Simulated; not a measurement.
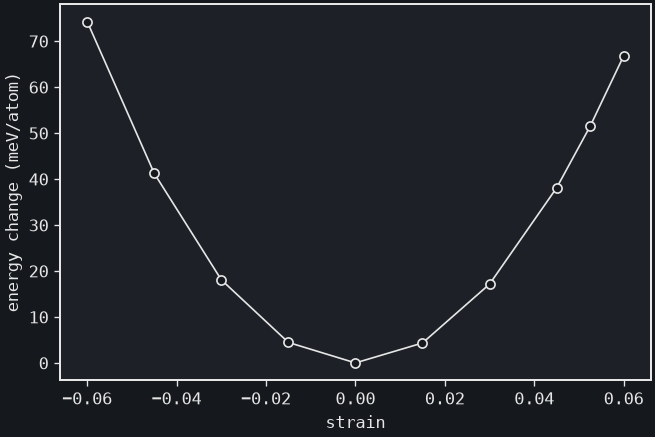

The picture above shows the energy change against strain.

Method: homogeneous strain of a crystal along one Voigt pattern with engineering shear, fractional coordinates fixed, by plane-wave density functional theory with PAW datasets, free energies less that of the undisturbed cell, pressure positive in compression; scalar-relativistic. Level: r2SCAN, no spin polarisation.

> For which of these solids was it computed?
A. W, Fm-3m (No. 225), 16.2 Å³/atom, strain pattern [0, 1, 0, 0, 0, 0]
B. C, Fd-3m (No. 227), 5.6 Å³/atom, strain pattern [0, 0, 1, 0, 0, 0]
C. ZnS, F-43m (No. 216), 19.8 Å³/atom, strain pattern [1, -1, 0, 0, 0, 0]

B, C: energy change from 0.00 meV/atom to 74.27 meV/atom. The others give: W, energy change from 0 meV/atom to 159 meV/atom; ZnS, energy change from 0.00 meV/atom to 8.46 meV/atom.

For ZnS, limits of the calculation: reference crystal is not relaxed.

Cost: 25 of the runs behind this (r2SCAN single point) took 0.66 to 24 s of wall time each (median 10 s), on one thread of various Arm Neoverse and Intel Xeon processors. The hosts were shared with other jobs. The program was a development build.
